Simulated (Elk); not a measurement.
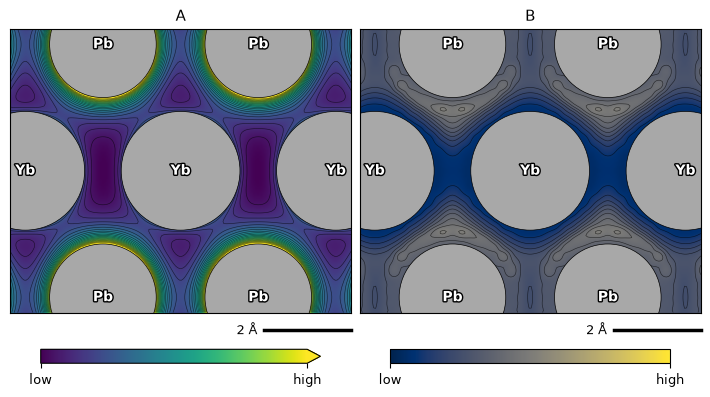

YbPb: 2 fields on the (101) plane of the conventional cell, with unlabelled colour scales. Grey discs cover the atomic cores.

Space group P4/mmm; a cell that goes back to a database of computed crystals (as listed there, or changed since), not necessarily the ambient phase; computed without spin polarisation; no Hubbard U on the f states and no spin–orbit coupling.

The calculation used DFT, PBE, all-electron APW+lo, Dirac cores, scalar-relativistic bands in Elk.

The panels show electron density and electron localisation function in some order. Assign them.

Answer. Panel A: electron density. Panel B: electron localisation function. From the grid: Yb–Pb (3.41 Å): ρ is about 0.13 e/Å³ halfway; the ELF is about 0.30 at the midpoint and 0.10 at its lowest between the atoms: no localised pair shows between them. Yb–Yb (3.56 Å): ρ is about 0.07 e/Å³ halfway; the ELF is about 0.10 at the midpoint (no localised pair shows between them).

Cost: the Elk run behind this (2 atoms in its input) needed 99 s of wall time on one thread of Arm Neoverse V2. The command was `OMP_NUM_THREADS=1 elk`. The host was shared, so the time is rough.
